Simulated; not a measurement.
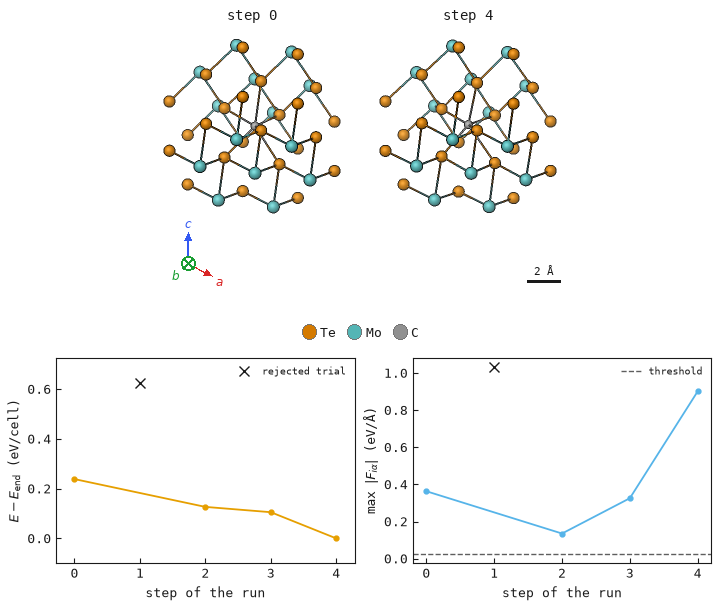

First and last geometry of a relaxation of a defect cell of composition Te$_{32}$Mo$_{16}$C, with the history of the run. Style: ball-and-stick. Shown: the atoms within 5.8 Å of the atom that moves most (axes of the cell of the calculation (origin shifted)), along the b axis.

Case: C interstitial, charge +0, atoms relaxed at the host's cell.

The calculation used an electronic-structure code, DFT PBE+D3(BJ), scalar-relativistic, plane waves, PAW. (plane-wave cutoff 420 eV; k-point mesh 2 × 2 × 2; occupations gaussian; smearing width 0.01 eV; mesh shifted by (0.5, 0.5, 0.5); no spin polarisation; atoms relaxed in a fixed cell; force threshold 0.025 eV/Å; at most 45 steps)

Q: Did the run converge, and what did it change?

A: The run was cut off at its time limit before the relaxation converged, so the last structure is only a point on the way. After 3 accepted moves (4 points after the start) the energy has fallen by 0.238 eV per cell of the calculation. Largest force component: 0.36 eV/Å at the start, 0.9 eV/Å at the end. The line search rejected the trial step at point 1 of the run, counted from 0. The C atom moves most: 0.22 Å along [−1 −1 0]. By element the largest moves are C 0.22 Å, Te 0.11 Å, Mo 0.05 Å. The lattice vectors keep their values. Near-neighbour distances that change, for instance: C–Te 2.836 → 2.661 Å, C–Te 2.836 → 2.918 Å, Mo–Te 2.717 → 2.766 Å, Mo–Te 2.717 → 2.731 Å. The run took 19 min on 4 threads of Arm Neoverse V1, on a shared host, peak memory 5.9 GiB.

| step | E − E(0), meV/atom | largest force component, eV/Å | note |
| --- | --- | --- | --- |
| 0 | 0.00 | 0.3631 |  |
| 1 | 7.91 | 1.0320 | rejected |
| 2 | -2.28 | 0.1352 |  |
| 3 | -2.72 | 0.3255 |  |
| 4 | -4.86 | 0.9011 |  |
